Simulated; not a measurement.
## Single-point calculation, with input and output: Ta24N30F (charge −1) (part 1 of 2)

- system: Ta24N30F (defect cell, 55 atoms in the cell, total charge −1)
- method: DFT PBE, scalar-relativistic, plane waves, PAW, spin-polarised

The structure derives from a Materials Project entry.

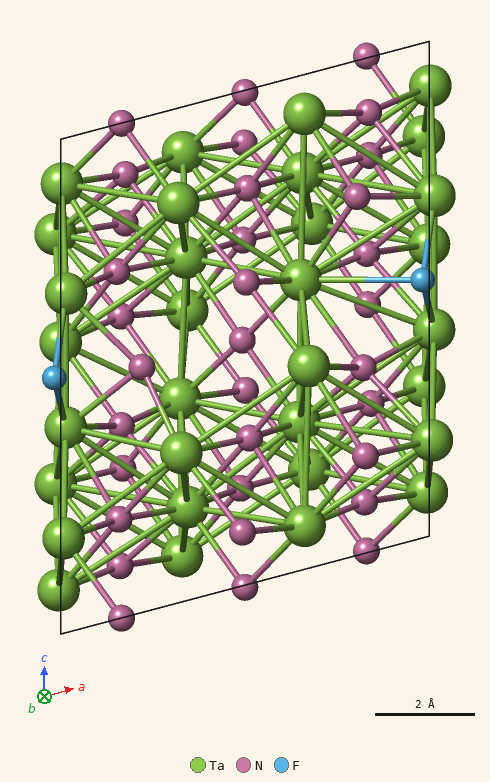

The input geometry (ball-and-stick view of the cell of the calculation, along the b axis). An atom can appear more than once, as a periodic image.

### Key numbers

| quantity | value |
| --- | --- |
| outcome | converged |
| electrons treated | 470 |
| free energy | −250739.1993 eV |
| Fermi energy | 18.319 eV |
| gap on the k-point mesh | none (metallic) |
| net moment of the cell | 0.00 μB |
| integrated absolute moment | 0.00 μB |
| largest force (length of the vector) | 0.423 eV/Å |
| hardware | 8 threads of AMD EPYC (Zen 3), 32 GiB of memory available, shared host |
| wall time | 3.4 min (CPU time 26 min) |
| peak memory | 5.2 GiB |

### Notes

The program warns: starting moments were lost or changed. The cell is charged and computed with a neutralising background, so its energy and pressure depend on the cell and aren't those of a real crystal. Spin–orbit coupling is left out, which matters for Ta. The k-point mesh may be coarse for a cell of this size, so the results may not be converged.

### Input
```yaml
crystal:
  lattice:
    - [3.43627, -3.43627, -6.412429]
    - [-3.436271, 3.436271, -6.412429]
    - [6.872541, 6.872541, -4.274953]
  atoms:
    - { symbol: Ta, position: [0.3446492635, 0.5287450394, 0.1885523947] }
    - { symbol: Ta, position: [0.3406444405, 0.524436166, 0.6936886898] }
    - { symbol: Ta, position: [0.6746064992, 0.861249561, 0.1993063744] }
    - { symbol: Ta, position: [0.6820432291, 0.8550366716, 0.6945121006] }
    - { symbol: Ta, position: [0.0075874431, 0.1924569868, 0.1923198418] }
    - { symbol: Ta, position: [0.0144260071, 0.1822351954, 0.6852987741] }
    - { symbol: Ta, position: [0.6620284505, 0.2811789599, 0.0879194112] }
    - { symbol: Ta, position: [0.6514719948, 0.2813531534, 0.5870511251], spin: 0.2 }
    - { symbol: Ta, position: [0.9941128421, 0.604429362, 0.0899173347] }
    - { symbol: Ta, position: [0.9996710561, 0.6060600545, 0.5897435477] }
    - { symbol: Ta, position: [0.3291757077, 0.9458940751, 0.0924346959] }
    - { symbol: Ta, position: [0.3432259388, 0.9455129216, 0.5864064689] }
    - { symbol: Ta, position: [0.6735862752, 0.0569242199, 0.4086360852] }
    - { symbol: Ta, position: [0.661713132, 0.0475360901, 0.920392468] }
    - { symbol: Ta, position: [0.0134060805, 0.3768336886, 0.4149273226] }
    - { symbol: Ta, position: [0.0032748696, 0.3935598719, 0.9096315079] }
    - { symbol: Ta, position: [0.323499068, 0.7232791419, 0.411756239] }
    - { symbol: Ta, position: [0.3317519577, 0.7233230099, 0.9083133828] }
    - { symbol: Ta, position: [0.9865798844, 0.8087340294, 0.3059902204] }
    - { symbol: Ta, position: [0.9858813839, 0.7998639606, 0.8109894471] }
    - { symbol: Ta, position: [0.3272245231, 0.1426250688, 0.3017342987] }
    - { symbol: Ta, position: [0.3190589168, 0.1428501382, 0.8081696743] }
    - { symbol: Ta, position: [0.647878465, 0.48247815, 0.3008060263] }
    - { symbol: Ta, position: [0.6570476583, 0.4697634537, 0.8020050827] }
    - { symbol: "N", position: [0.4997577521, 0.5013356086, -0.0042774825] }
    - { symbol: "N", position: [0.4927546275, 0.5008168566, 0.4965745503] }
    - { symbol: "N", position: [0.829871328, 0.8303636246, 0.0039932714] }
    - { symbol: "N", position: [0.8331008284, 0.8310335237, 0.5011579287], spin: 0.2 }
    - { symbol: "N", position: [0.1650071884, 0.1666892677, -0.0003693578] }
    - { symbol: "N", position: [0.2203844272, 0.1903535672, 0.495868949], spin: 0.2 }
    - { symbol: "N", position: [0.1609030942, 0.7646764835, 0.1062069982] }
    - { symbol: "N", position: [0.1634068098, 0.7678310846, 0.6102113227] }
    - { symbol: "N", position: [0.4933172606, 0.1050960514, 0.1085099114] }
    - { symbol: "N", position: [0.504033306, 0.0920056785, 0.6115001029] }
    - { symbol: "N", position: [0.8248262429, 0.4343146743, 0.1038238105] }
    - { symbol: "N", position: [0.8310853304, 0.420914025, 0.604826377] }
    - { symbol: "N", position: [0.5123121975, 0.2942366278, 0.2948132287] }
    - { symbol: "N", position: [0.5067904566, 0.2894044578, 0.8008273565] }
    - { symbol: "N", position: [0.842166479, 0.6239630116, 0.2995370633] }
    - { symbol: "N", position: [0.8375581755, 0.6242251944, 0.8016706156] }
    - { symbol: "N", position: [0.1686669837, 0.9625122142, 0.3017394763] }
    - { symbol: "N", position: [0.17496331, 0.9588538206, 0.7961151497] }
    - { symbol: "N", position: [0.8270052433, 0.0407609676, 0.1965710519] }
    - { symbol: "N", position: [0.8043175314, 0.0339707518, 0.7252677239], spin: 0.2 }
    - { symbol: "N", position: [0.1580703659, 0.372210323, 0.2009162633] }
    - { symbol: "N", position: [0.1519256658, 0.3692955281, 0.7027361563] }
    - { symbol: "N", position: [0.4874064645, 0.7127664669, 0.1983103301] }
    - { symbol: "N", position: [0.4945805918, 0.7047753189, 0.698492652] }
    - { symbol: "N", position: [0.1646110551, 0.5678994161, 0.3889406584] }
    - { symbol: "N", position: [0.1749536415, 0.562344452, 0.8943768292] }
    - { symbol: "N", position: [0.5013622652, 0.8998959344, 0.3935342181] }
    - { symbol: "N", position: [0.4979309542, 0.8991176944, 0.894171717] }
    - { symbol: "N", position: [0.8212415361, 0.2604693802, 0.3760429974], spin: 0.2 }
    - { symbol: "N", position: [0.8356206799, 0.2330968348, 0.888892773] }
    - { symbol: F, position: [0.9824424369, 0.0964817714, 0.5212731598], spin: 0.2 }
magnetization:
  spin_polarized: true
total_charge: -1
basis:
  ecutwfc: 420
  fft_grid_basis: typed
kpoints:
  mp_grid: { grid: [2, 2, 1] }
hamiltonian:
  xc: pbe
  pseudopotentials: { kind: paw }
scf:
  occupations: { method: gaussian, width: 0.05 }
output:
  forces: true
  stress: false
  eigenvalues: true
  bader: true
  write_density: true
  volumetric_format: npy
  populations: true
```

Launch command:
```bash
dft run input.yaml --threads 8 --pin off --max-ram 16384MiB --backend cpu --events-out ev --progress --plain --runs-dir out
```

### The program's output
```
Engine: dft, x86_64-unknown-linux-gnu
Pseudopotentials: kind: paw
Pseudopotential: Ta, paw, valence charge 13, recommended cutoff 420 eV (normal), Ta.paw
Pseudopotential: N, paw, valence charge 5, recommended cutoff 420 eV (normal), N.paw
Pseudopotential: F, paw, valence charge 7, recommended cutoff 420 eV (normal), F.paw
Functional definition: PBE
  parameter kappa = 0.804
  parameter beta = 0.06672455060314922
  exchange = pbe_x(kappa = kappa, mu = beta*pi^2/3)
  correlation = pbe_c(beta = beta)
Crystal: 55 atoms, lattice volume = 605.741 Å³
Basis set: ecut = 420 eV, 11849 PW (Γ), exchange–correlation on 108×108×144 points (8 copies of the dense FFT grid, shifted against one another)
Bands: 291, of which v1, the nominal top of the filled ones, is band 235 counted from 1 (234 counted from 0)
Symmetry: 1 space group operations
Space group: P1 (ITA 1), of the structure as read, at distance tolerance 8.5e-5 Å
Magnetic group: BNS 1.1 (UNI 1), of the structure as read, at distance tolerance 8.5e-5 Å
k-points: 4
Non-local potential: Ta, projectors of the file, l = 0: 3, l = 1: 2, l = 2: 2, l = 3: 1
Non-local potential: N, projectors of the file, l = 0: 2, l = 1: 2, l = 2: 1
Non-local potential: F, projectors of the file, l = 0: 2, l = 1: 2, l = 2: 1
PAW form: soft (Blöchl's): semilocal exchange-correlation on the pseudo side does not see the compensation charge
PAW one-centre angular grid: Ta, 590 points (default); XC on 64 Gauss nodes
PAW one-centre angular grid: N, 110 points (default); XC on 64 Gauss nodes
PAW one-centre angular grid: F, 110 points (default); XC on 64 Gauss nodes
Initial density: superposition of atomic densities (chi_scale 0.1, normalization cell, long waves kept (reshape's long-wave potential 0.59 eV rms))
Starting moments: Σ|m| = 1.2 μB on 6 of 55 sites
Initial wavefunctions: pseudopotential atomic-orbital guess
Functional: x = pbe(κ = 0.804, μ = 0.2195149727645171), c = pbe(β = 0.06672455060314922)
SCF iter   1: F=—  HF=-250706.253487 eV  |F-HF|=—  |Δ(HF+E_count)|=         —  Δρ=9.68e-2 (↑9.68e-2 ↓9.19e-2)  dr2=4.56e2  dr2_m=1.05e-1  M=0.223 μB ∫|m|=0.388 μB  β_m=0.30  ethr=3.10e-3  ⟨swp⟩=6.0  Hψ=8593  notcnv=0  defer=136
Mixer restart at iter 1: flushing history
preconditioner: auto → Kerker (q_TF=auto, 2.615 Å⁻¹)  [metal: Δε(μ)=0.009 eV  Ē_g=10.040 eV  σ=0.050 eV  W_gap=0.10  n_scr=192 (ndim 8)  ℏωp=25.2 eV  f_vac=0.000  D(μ)=23.92/eV (n_scr^D=200)]
spin=Collinear: Kerker preconditioning applied to the charge; magnetization (m = ρ↑ − ρ↓) channel mixes plain (no charge-response kernel on spin).
SCF iter   2: F=—  HF=-250736.355865 eV  |F-HF|=—  |Δ(HF+E_count)|=    3.01e1  Δρ=3.38e-2 (↑2.84e-2 ↓3.38e-2)  dr2=9.58e1  dr2_m=5.25e-1  M=0.996 μB ∫|m|=1.176 μB  β_m=0.35  ethr=3.10e-3  ⟨swp⟩=8.6  Hψ=10561  notcnv=0  defer=372
preconditioner: auto → Resta (q_TF=auto, 2.615 Å⁻¹)  ε∞=7.5  [insulator: Δε(μ)=0.120 eV  Ē_g=9.876 eV  σ=0.050 eV  W_gap=0.91  n_scr=192 (ndim 8)  ℏωp=25.2 eV  f_vac=0.000  D(μ)=4.13/eV (n_scr^D=14)  ε∞_Penn≈7.5]
spin=Collinear: Resta preconditioning applied to the charge; magnetization (m = ρ↑ − ρ↓) channel mixes plain (no charge-response kernel on spin).
SCF iter   3: F=—  HF=-250729.419406 eV  |F-HF|=—  |Δ(HF+E_count)|=    6.94e0  Δρ=2.03e-2 (↑1.78e-2 ↓2.03e-2)  dr2=1.36e1  dr2_m=1.02e-1  M=0.121 μB ∫|m|=0.364 μB  β_m=0.46  ethr=3.10e-3  ⟨swp⟩=6.9  Hψ=4396  notcnv=0  defer=389
SCF iter   4: F=—  HF=-250735.527754 eV  |F-HF|=—  |Δ(HF+E_count)|=    6.11e0  Δρ=1.42e-2 (↑9.81e-3 ↓1.42e-2)  dr2=2.72e0  dr2_m=7.00e-2  M=0.003 μB ∫|m|=0.123 μB  β_m=0.64  ethr=2.88e-3  ⟨swp⟩=5.0  Hψ=4126  notcnv=0  defer=391
SCF iter   5: F=—  HF=-250739.114293 eV  |F-HF|=—  |Δ(HF+E_count)|=    3.59e0  Δρ=4.20e-3 (↑4.08e-3 ↓4.20e-3)  dr2=1.24e0  dr2_m=1.48e-3  M=0.000 μB ∫|m|=0.035 μB  β_m=0.62  ethr=5.78e-4  ⟨swp⟩=6.2  Hψ=3913  notcnv=0  defer=387
SCF iter   6: F=—  HF=-250739.175148 eV  |F-HF|=—  |Δ(HF+E_count)|=   6.09e-2  Δρ=2.06e-3 (↑2.06e-3 ↓1.98e-3)  dr2=1.56e-1  dr2_m=2.78e-4  M=0.001 μB ∫|m|=0.018 μB  β_m=0.72  ethr=2.63e-4  ⟨swp⟩=3.6  Hψ=3832  notcnv=0  defer=380
SCF iter   7: F=—  HF=-250739.194062 eV  |F-HF|=—  |Δ(HF+E_count)|=   1.89e-2  Δρ=8.89e-4 (↑8.89e-4 ↓8.52e-4)  dr2=4.91e-2  dr2_m=3.34e-5  M=-0.001 μB ∫|m|=0.006 μB  β_m=0.71  ethr=3.32e-5  ⟨swp⟩=3.5  Hψ=3103  notcnv=0  defer=376
SCF iter   8: F=—  HF=-250739.196539 eV  |F-HF|=—  |Δ(HF+E_count)|=   2.48e-3  Δρ=3.56e-4 (↑3.56e-4 ↓3.47e-4)  dr2=5.26e-3  dr2_m=9.38e-5  M=-0.001 μB ∫|m|=0.005 μB  β_m=0.78  ethr=1.04e-5  ⟨swp⟩=2.5  Hψ=3527  notcnv=0  defer=371
SCF iter   9: F=—  HF=-250739.198497 eV  |F-HF|=—  |Δ(HF+E_count)|=   1.96e-3  Δρ=1.98e-4 (↑1.75e-4 ↓1.98e-4)  dr2=1.63e-3  dr2_m=1.22e-5  M=-0.001 μB ∫|m|=0.003 μB  β_m=0.82  ethr=1.12e-6  ⟨swp⟩=2.4  Hψ=3372  notcnv=0  defer=370
SCF iter  10: F=—  HF=-250739.199120 eV  |F-HF|=—  |Δ(HF+E_count)|=   6.22e-4  Δρ=9.08e-5 (↑8.94e-5 ↓9.08e-5)  dr2=3.40e-4  dr2_m=6.29e-7  M=-0.000 μB ∫|m|=0.001 μB  β_m=0.84  ethr=3.47e-7  ⟨swp⟩=2.0  Hψ=3427  notcnv=0  defer=370
SCF iter  11: F=—  HF=-250739.199225 eV  |F-HF|=—  |Δ(HF+E_count)|=   1.06e-4  Δρ=4.31e-5 (↑4.31e-5 ↓4.03e-5)  dr2=5.69e-5  dr2_m=6.50e-8  M=-0.000 μB ∫|m|=0.000 μB  β_m=0.83  ethr=7.24e-8  ⟨swp⟩=2.0  Hψ=3443  notcnv=0  defer=370
SCF iter  12: F=—  HF=-250739.199256 eV  |F-HF|=—  |Δ(HF+E_count)|=   3.02e-5  Δρ=1.55e-5 (↑1.54e-5 ↓1.55e-5)  dr2=1.13e-5  dr2_m=1.19e-8  M=-0.000 μB ∫|m|=0.000 μB  β_m=0.87  ethr=1.21e-8  ⟨swp⟩=2.2  Hψ=3449  notcnv=0  defer=370
SCF iter  13: F=—  HF=-250739.199262 eV  |F-HF|=—  |Δ(HF+E_count)|=   6.24e-6  Δρ=7.63e-6 (↑7.48e-6 ↓7.63e-6)  dr2=2.74e-6  dr2_m=2.01e-9  M=-0.000 μB ∫|m|=0.000 μB  β_m=0.93  ethr=2.41e-9  ⟨swp⟩=2.2  Hψ=3447  notcnv=0  defer=370
SCF iter  14: F=—  HF=-250739.199263 eV  |F-HF|=—  |Δ(HF+E_count)|=   1.02e-6  Δρ=5.52e-6 (↑5.51e-6 ↓5.52e-6)  dr2=1.74e-6  dr2_m=1.32e-10  M=-0.000 μB ∫|m|=0.000 μB  β_m=0.81  ethr=5.84e-10  ⟨swp⟩=2.5  Hψ=3446  notcnv=0  defer=370
SCF iter  15: F=—  HF=-250739.199263 eV  |F-HF|=—  |Δ(HF+E_count)|=   9.19e-8  Δρ=1.50e-6 (↑1.50e-6 ↓1.47e-6)  dr2=1.27e-7  dr2_m=3.63e-11  M=-0.000 μB ∫|m|=0.000 μB  β_m=0.90  ethr=3.69e-10  ⟨swp⟩=2.0  Hψ=3440  notcnv=0  defer=370
SCF iter  16: F=—  HF=-250739.199263 eV  |F-HF|=—  |Δ(HF+E_count)|=   5.10e-8  Δρ=9.36e-7 (↑9.28e-7 ↓9.36e-7)  dr2=1.00e-7  dr2_m=9.98e-12  M=-0.000 μB ∫|m|=0.000 μB  β_m=0.82  ethr=2.71e-11  ⟨swp⟩=2.5  Hψ=4199  notcnv=0  defer=370
SCF iter  17: F=-250739.199263 eV  HF=-250739.199263 eV  |F-HF|=4.73e-8  |Δ(HF+E_count)|=   3.35e-9  Δρ=6.87e-7 (↑6.75e-7 ↓6.87e-7)  dr2=5.26e-8  dr2_m=4.96e-12  M=-0.000 μB ∫|m|=0.000 μB  ethr=2.13e-11  ⟨swp⟩=14.1  Hψ=12920  notcnv=0
SCF 1 converged in 17 iterations: F = -250739.199263 eV  dr2 = 5.26e-8
  greatest PAW one-centre occupation: 0.999 electrons in one spin orbital (limit 2), on the Ta atom at site 11 (counted from 0), in its partial waves of l = 0
```

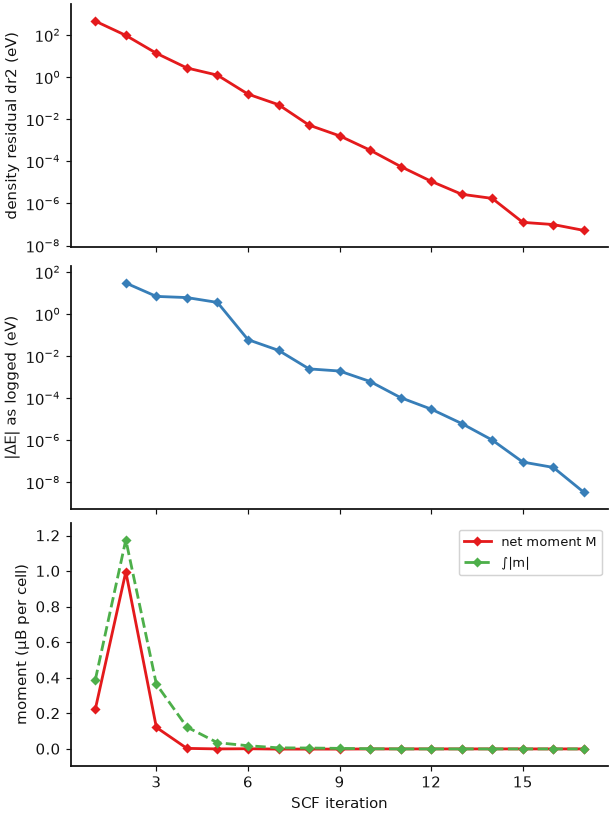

Convergence of the self-consistent field: density residual dr2, size of the energy change and magnetic moment against the SCF iteration. The residual falls at every step. The net moment goes from 0.2 to 0.0 μB per cell, with excursions between 0.0 and 1.0 on the way, and ∫|m| falls to zero.

```
WARN: the starting moments were not kept: the SCF closed with an absolute magnetisation of 5.4e-6 μB, where they sum to 1.2 μB in size (6 sites). That is at most 0.1 of that sum. Measured as dr2_m measures the in/out step, that magnetisation stands 7.7e-13 eV from none, at or under the dr2_threshold of 1.0e-7 eV: it is no larger than a step whose dr2_m would equal this threshold. The system may hold no moment; this SCF shows only that its start led to no more than that. To try another start: raise the starting moments (crystal.atoms[].spin, magnetization.per_species, magnetization.initial_magnetization, or on a non-collinear deck that types none of these the spinor_matrix: blocks that start its atoms; where the total moment is fixed, keep their sum and leave initial_magnetization as it is; typed ones take the place of any that the run laid by itself, positive ones on a crystal's lanthanoids without a Hubbard term where scf.initial_density.shell_occupations: [] is typed) or, if the notice of its spin-set hold's release reads "site moments contracting" or "site moments show no strong build", lengthen the hold (scf.mixing.spin_hold: { on: { confirm: 4 } }). Each may lead to a state that holds a moment. A second SCF, from the converged charge density, with the starting moments and any scf.initial_density.shell_occupations laid on it anew, would have followed, and was not run: the deck does not ask for one (magnetization.retry_lost_moments is false, the default). To let it run, set magnetization.retry_lost_moments: true and run the deck again, where that key's refused combinations let it; where memory then withholds it, that run's warning says so.
SCF converged after 17 iterations
Magnetization: -0.0000 μB (235.0000 up, 235.0000 down)
Absolute magnetization: 0.0000 μB (∫|ρ↑−ρ↓|, with the PAW one-centre terms)
Spin contamination: 0.0000 ħ² per cell (⟨S²⟩ above its minimum at these occupations)
Per-site moments (μB) at R_I (Å): [(-8.949142824106615e-8, 0.8553003603724822), (-6.819124051890734e-8, 0.8652592713118881), (-3.033294968927077e-8, 0.8675515931669874), (-8.671518002520521e-8, 0.8509387985424599), (-3.677116826327583e-8, 0.8554046465145636), (-7.385564022113291e-10, 0.887685695480084), (-6.770615869074481e-8, 0.8511241275093806), (-5.489393237107543e-8, 0.840413177103795), (-1.5839945643445614e-8, 0.8547253027137923), (1.62212958325934e-8, 0.8615015370524992), (-1.90181963773182e-8, 0.8568207461610972), (5.477705181643925e-8, 0.8376084196387017), (3.1518725491508286e-8, 0.8571055298836374), (4.807274473134859e-9, 0.842202951794034), (-1.9507847910271972e-7, 0.8694947094013528), (-7.243286948523244e-9, 0.8586064447707574), (-5.3227534415425154e-8, 0.8557497897596827), (-9.580383310130859e-8, 0.856804085338002), (-8.27372989887389e-8, 0.8581481798578363), (-1.620262712462091e-8, 0.8594193529378562), (-1.5556041242571175e-8, 0.8581259514545369), (-7.053560797415805e-9, 0.8464177562999624), (-4.461267705070147e-8, 0.8480289837261614), (-5.9534454249217834e-8, 0.8640590503727313), (5.0442835596155216e-8, 0.8511241275093806), (6.076093929311484e-8, 0.840413177103795), (1.8798201140559074e-8, 0.842202951794034), (4.45760788416164e-8, 0.8509387985424599), (1.9992308064746345e-8, 0.8464177562999624), (-2.4923703022913893e-7, 0.8376084196387017), (1.5698734725121065e-8, 0.8962596942962153), (-1.76084777078355e-8, 0.8962711526801086), (1.3851751265935906e-9, 0.8756301151492654), (-5.9233483544624785e-8, 0.8575016955483868), (-1.9276451837756975e-8, 0.8662973233680659), (-1.2044381760686362e-8, 0.882158084109108), (8.005048411662836e-9, 0.8738167330823376), (3.004977781645224e-8, 0.8756771468155372), (3.68138869233577e-9, 0.8861939709417792), (1.07961364113773e-8, 0.8758656044963975), (-4.7942756685070894e-8, 0.8829009075723493), (-2.1818940701321945e-8, 0.8891147997101664), (-2.922397834122255e-8, 0.8735094507332485), (3.613861613163753e-8, 0.8426103733454449), (2.5429081281523694e-8, 0.8892042109269094), (-1.2965236739023716e-8, 0.8955370532628439), (1.6500367525267653e-8, 0.8845663259077113), (1.6455368695186025e-8, 0.8895783732553814), (-4.8393191193769646e-8, 0.8694947094013528), (-2.2022683186523517e-8, 0.8669790701225776), (1.9014392090276394e-8, 0.8755357073918845), (-3.0884179575182734e-8, 0.8789014690801366), (7.55711212923259e-8, 0.8480289837261614), (7.803046447704611e-9, 0.9023384931407885), (2.5659120457775564e-7, 0.8874052600912058)]
Free energy (F): -250739.199263 eV
Harris-Foulkes:  -250739.199263 eV  (|F-HF|=4.73e-8)
Internal energy: -250739.180121 eV  (E = F + TS)
E sigma→0 (E₀):  -250739.189692 eV
Entropy (-TS):   -0.019142 eV (-0.348 meV/atom)
Fermi energy:    18.319403 eV
--- Per-component energies (eV) ---
  E_band       = -2008.177878
  E_kinetic    = 12997.019351
  E_local      = -19587.460903  (includes V_loc(G=0)·N_el)
  E_nonlocal   = 1792.298342
  E_hartree    = 6750.900216
  E_xc         = -7165.574302
  E_vxc        = -7345.038144  (∫ρ·V_xc dr)
  E_paw        = -205548.656037  (= ΣΔE_a)
  E_vpaw       = -3366.806444  (= ΣTr[D̂ρ^β])
  E_aug_tail   = 0.008807  (compensation charges beyond the density's cutoff)
  E_ewald      = -39977.715597
  E_smearing   = -0.019142  (= −TS)
  E_closure    = -0.000000  (closes the sum)
  E_deformation_potential = -25.097709  (in the stress; not in F)
  Σ components = -250739.199263   (vs F -250739.199263, Δ=0.00e0)
```
